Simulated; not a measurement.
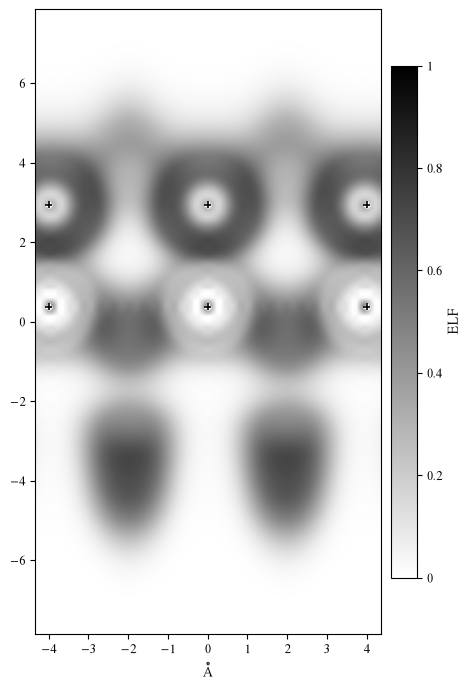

The electron localisation function on a plane through atoms (crosses mark nuclei in the plane).

All numbers below come from an electronic-structure code, DFT PBEsol, scalar-relativistic, plane waves, PAW.

Candidates:
A. NbAs₂, a = 9.36 Å, b = 3.38 Å, c = 7.79 Å, α = 90.00°, β = 119.46°, γ = 90.00°. Space group C2; not relaxed (largest force 1.0 eV/Å).
B. GaAs (slab), a = 4.00 Å, b = 4.00 Å, c = 24.35 Å, α = 90.00°, β = 90.00°, γ = 120.00°. Relaxed with some atoms or directions held in place (force components of up to 0.6 eV/Å remain).

Which candidate gave the map?

Candidate B: GaAs on the (010) plane of the calculation cell, a cut from vacuum to vacuum, which holds Ga and As. Ga–As (2.57 Å): the ELF is about 0.65 at the midpoint.

Timing: of two timed runs behind this (inputs of 6 atoms), the shorter took 22 s of wall time and the longer 66 s, on 1 to 2 threads of Intel Xeon 6975P-C (Granite Rapids). The hosts were shared with other jobs. The program was a development build.
